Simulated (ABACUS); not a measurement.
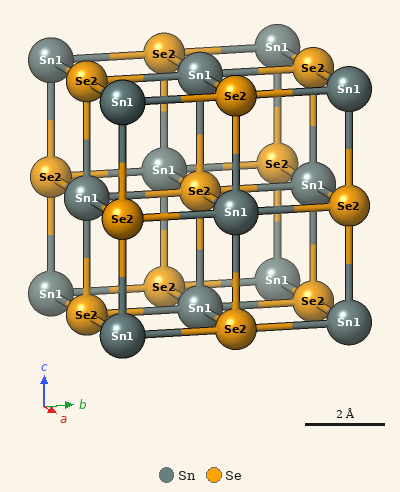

The structure as given in the input (ball-and-stick view of the cell 4 times as large as that of the calculation, set on its symmetry axes, seen slightly off an axis; atoms are numbered from 1 in the order of the input). Near neighbours in the crystal (not all of them lie inside the picture): Sn has 6 Se at 3.01 Å; Se has 6 Sn at 3.01 Å.

Band-structure run of SnSe (part 1 of 2)

SnSe (Fm-3m, 2 atoms in the cell), computed with Kohn-Sham DFT of a periodic cell, BP86, PseudoDojo NC SR 0.5 PBE stringent, no spin polarisation (ABACUS 3.10.1).

The structure derives from an entry of the Crystallography Open Database. It belongs to a series of runs on one base structure; here: bands on the converged density.

Input file
```
INPUT_PARAMETERS
suffix              SnSe
calculation         nscf
basis_type          pw
pseudo_dir          ./
symmetry            -1
dft_functional      GGA_X_B88+GGA_C_P86
ecutwfc             105.0
pseudo_rcut         10
nspin               1
nbands              34
ks_solver           dav
smearing_method     fd
smearing_sigma      0.00367493
scf_thr             1e-08
scf_nmax            100
mixing_type         broyden
mixing_beta         0.7
init_chg            file
pw_diag_thr         1e-07
out_band            1
kpar                4
```

File STRU
```
ATOMIC_SPECIES
Sn 118.7100 Sn.upf
Se 78.9710 Se.upf

LATTICE_CONSTANT
1.8897261246

LATTICE_VECTORS
0.0000000000 3.0100000000 3.0100000000
3.0100000000 0.0000000000 3.0100000000
3.0100000000 3.0100000000 0.0000000000

ATOMIC_POSITIONS
Direct

Sn
0.0
1
0.0000000000 0.0000000000 0.0000000000 1 1 1

Se
0.0
1
0.5000000000 0.5000000000 0.5000000000 1 1 1
```

File KPT
```
K_POINTS
12
Line
0.00000000 0.00000000 0.00000000 10 // G
0.50000000 0.00000000 0.50000000 10 // X
0.50000000 0.25000000 0.75000000 10 // W
0.37500000 0.37500000 0.75000000 10 // K
0.00000000 0.00000000 0.00000000 10 // G
0.50000000 0.50000000 0.50000000 10 // L
0.62500000 0.25000000 0.62500000 10 // U
0.50000000 0.25000000 0.75000000 10 // W
0.50000000 0.50000000 0.50000000 10 // L
0.37500000 0.37500000 0.75000000 1 // K
0.62500000 0.25000000 0.62500000 10 // U
0.50000000 0.00000000 0.50000000 1 // X
```

Hardware: 4 threads of Intel Xeon (Sapphire Rapids), 16 GiB of memory available, shared host.

Launch command:
```bash
OMP_NUM_THREADS=1 mpirun -np 4 abacus > log
```

What the program printed
```
ABACUS v3.10.1

               Atomic-orbital Based Ab-initio Computation at UStc

 ------------------------------------------------------------------------------------

 READING GENERAL INFORMATION
                           global_out_dir = OUT.SnSe/
                           global_in_card = INPUT
                               pseudo_dir = ./
                              orbital_dir =
                                    DSIZE = 4
                                    GSIZE = 1

 READING UNITCELL INFORMATION
                                    ntype = 2
                  lattice constant (Bohr) = 1.88973
              lattice constant (Angstrom) = 1

 READING ATOM TYPE 1
                               atom label = Sn
                      L=0, number of zeta = 1
                      L=1, number of zeta = 1
                      L=2, number of zeta = 1
             number of atom for this type = 1

 READING ATOM TYPE 2
                               atom label = Se
                      L=0, number of zeta = 1
                      L=1, number of zeta = 1
                      L=2, number of zeta = 1
             number of atom for this type = 1

                        TOTAL ATOM NUMBER = 2
DIRECT COORDINATES
    atom                   x                   y                   z     mag                  vx                  vy                  vz
taud_Sn1            0.0000000000        0.0000000000        0.0000000000  0.0000        0.0000000000        0.0000000000        0.0000000000
taud_Se1            0.5000000000        0.5000000000        0.5000000000  0.0000        0.0000000000        0.0000000000        0.0000000000

                          Volume (Bohr^3) = 368.066
                             Volume (A^3) = 54.5417

 Lattice vectors: (Cartesian coordinate: in unit of a_0)
                   +0               +3.01               +3.01
                +3.01                  +0               +3.01
                +3.01               +3.01                  +0
 Reciprocal vectors: (Cartesian coordinate: in unit of 2 pi/a_0)
            -0.166113           +0.166113           +0.166113
            +0.166113           -0.166113           +0.166113
            +0.166113           +0.166113           -0.166113
 The esolver type has been set to : ksdft_pw

                PAO radial cut off (Bohr) = 10

 Read in pseudopotential file is Sn.upf
                     pseudopotential type = NC
          exchange-correlation functional = PBE
                 nonlocal core correction = 1
                        valence electrons = 22
                                     lmax = 2
                           number of zeta = 5
                     number of projectors = 6
                           L of projector = 0
                           L of projector = 0
                           L of projector = 1
                           L of projector = 1
                           L of projector = 2
                           L of projector = 2
 XC functional updated to : GGA_X_B88+GGA_C_P86
          exchange-correlation functional = GGA_X_B88+GGA_C_P86
                PAO radial cut off (Bohr) = 10

 Read in pseudopotential file is Se.upf
                     pseudopotential type = NC
          exchange-correlation functional = PBE
                 nonlocal core correction = 1
                        valence electrons = 24
                                     lmax = 2
                           number of zeta = 5
                     number of projectors = 6
                           L of projector = 0
                           L of projector = 0
                           L of projector = 1
                           L of projector = 1
                           L of projector = 2
                           L of projector = 2
 XC functional updated to : GGA_X_B88+GGA_C_P86
          exchange-correlation functional = GGA_X_B88+GGA_C_P86
     initial pseudo atomic orbital number = 26

 SETUP THE ELECTRONS NUMBER
            electron number of element Sn = 22
      total electron number of element Sn = 22
            electron number of element Se = 24
      total electron number of element Se = 24
            AUTOSET number of electrons:  = 46
                           occupied bands = 23
                                   NBANDS = 34
                                   NLOCAL = 18

%%%%%%%%%%%%%%%%%%%%%%%%%%%%%%%%%%%%%%%%%%%%%%%%%%%%%%%%%%%%%%%%%%%%%%%%%%%%%%%%%%%%%%%%%%%%%%%%%%%%%%%%%%
 Warning: the number of valence electrons in pseudopotential > 4 for Sn: [Kr] 4d10 5s2 5p2
 Warning: the number of valence electrons in pseudopotential > 6 for Se: [Ar] 3d10 4s2 4p4
 Pseudopotentials with additional electrons can yield (more) accurate outcomes, but may be less efficient.
 If you're confident that your chosen pseudopotential is appropriate, you can safely ignore this warning.
%%%%%%%%%%%%%%%%%%%%%%%%%%%%%%%%%%%%%%%%%%%%%%%%%%%%%%%%%%%%%%%%%%%%%%%%%%%%%%%%%%%%%%%%%%%%%%%%%%%%%%%%%%

 SETUP THE PLANE WAVE BASIS
 energy cutoff for charge/potential (unit:Ry) = 420
            fft grid for charge/potential = [ 54, 54, 54 ]
                        fft grid division = [ 1, 1, 1 ]
        big fft grid for charge/potential = [ 54, 54, 54 ]
                                     nbxx = 157464
                                     nrxx = 157464

 SETUP PLANE WAVES FOR CHARGE/POTENTIAL
                    number of plane waves = 53497
                         number of sticks = 1891

 PARALLEL PW FOR CHARGE/POTENTIAL
     PROC   COLUMNS(POT)             PW
        1           1891          53497
 --------------- sum -------------------
        1           1891          53497
                            number of |g| = 462
                                  max |g| = 37.9687
                                  min |g| = 0

----------- Double Check Mixing Parameters Begin ------------
mixing_type: broyden
mixing_beta: 0.7
mixing_gg0: 1
mixing_gg0_min: 0.1
mixing_ndim: 8
----------- Double Check Mixing Parameters End ------------

 SETUP K-POINTS
                                    nspin = 1
                                   nkstot = 102
K-POINTS DIRECT COORDINATES
 KPOINTS    DIRECT_X    DIRECT_Y    DIRECT_Z  WEIGHT
       1  0.00000000  0.00000000  0.00000000  1.0000
       2  0.05000000  0.00000000  0.05000000  1.0000
       3  0.10000000  0.00000000  0.10000000  1.0000
       4  0.15000000  0.00000000  0.15000000  1.0000
       5  0.20000000  0.00000000  0.20000000  1.0000
       6  0.25000000  0.00000000  0.25000000  1.0000
       7  0.30000000  0.00000000  0.30000000  1.0000
       8  0.35000000  0.00000000  0.35000000  1.0000
       9  0.40000000  0.00000000  0.40000000  1.0000
      10  0.45000000  0.00000000  0.45000000  1.0000
      11  0.50000000  0.00000000  0.50000000  1.0000
      12  0.50000000  0.02500000  0.52500000  1.0000
      13  0.50000000  0.05000000  0.55000000  1.0000
      14  0.50000000  0.07500000  0.57500000  1.0000
      15  0.50000000  0.10000000  0.60000000  1.0000
      16  0.50000000  0.12500000  0.62500000  1.0000
      17  0.50000000  0.15000000  0.65000000  1.0000
      18  0.50000000  0.17500000  0.67500000  1.0000
      19  0.50000000  0.20000000  0.70000000  1.0000
      20  0.50000000  0.22500000  0.72500000  1.0000
      21  0.50000000  0.25000000  0.75000000  1.0000
      22  0.48750000  0.26250000  0.75000000  1.0000
      23  0.47500000  0.27500000  0.75000000  1.0000
      24  0.46250000  0.28750000  0.75000000  1.0000
      25  0.45000000  0.30000000  0.75000000  1.0000
      26  0.43750000  0.31250000  0.75000000  1.0000
      27  0.42500000  0.32500000  0.75000000  1.0000
      28  0.41250000  0.33750000  0.75000000  1.0000
      29  0.40000000  0.35000000  0.75000000  1.0000
      30  0.38750000  0.36250000  0.75000000  1.0000
[... 72 further k points ...]

           k-point number in this process = 26
       minimum distributed K point number = 25

[... K-POINTS CARTESIAN COORDINATES: 26 rows ...]

[... K-POINTS DIRECT COORDINATES: 26 rows ...]

 SETUP PLANE WAVES FOR WAVE FUNCTIONS
     energy cutoff for wavefunc (unit:Ry) = 105
              fft grid for wave functions = [ 54, 54, 54 ]
                    number of plane waves = 7823
                         number of sticks = 517

 PARALLEL PW FOR WAVE FUNCTIONS
     PROC   COLUMNS(POT)             PW
        1            517           7823
 --------------- sum -------------------
        1            517           7823

 SETUP NONLOCAL PSEUDOPOTENTIALS IN PLANE WAVE BASIS
 Sn non-local projectors:
 projector 1 L=0
 projector 2 L=0
 projector 3 L=1
 projector 4 L=1
 projector 5 L=2
 projector 6 L=2
 Se non-local projectors:
 projector 1 L=0
 projector 2 L=0
 projector 3 L=1
 projector 4 L=1
 projector 5 L=2
 projector 6 L=2
      TOTAL NUMBER OF NONLOCAL PROJECTORS = 36

 Init Non-Local PseudoPotential table :
 Init Non-Local-Pseudopotential done.

                                     npwx = 6735

 Make real space PAO into reciprocal space.
       max mesh points in Pseudopotential = 1001
     dq(describe PAO in reciprocal space) = 0.01
                                    max q = 1234

 number of pseudo atomic orbitals for Sn is 5
WARNING: norm of atomic wavefunction # 4 of atomic type Sn is 0.999999, renormalized
WARNING: norm of atomic wavefunction # 5 of atomic type Sn is 0.999616, renormalized

 number of pseudo atomic orbitals for Se is 5
WARNING: norm of atomic wavefunction # 5 of atomic type Se is 0.999991, renormalized

 -------------------------------------------
 NONSELF-CONSISTENT
 -------------------------------------------
                                 init_chg = file
 try to read charge from file
 Read in the charge density: OUT.SnSe//SnSe-CHARGE-DENSITY.restart

 PW ALGORITHM --------------- ION=   1  ELEC=   1--------------------------------
```

The ABACUS run behind this: 2 atoms in its input, one SCF iteration, on 4 MPI ranks of Intel Xeon Platinum 8488C (Sapphire Rapids).
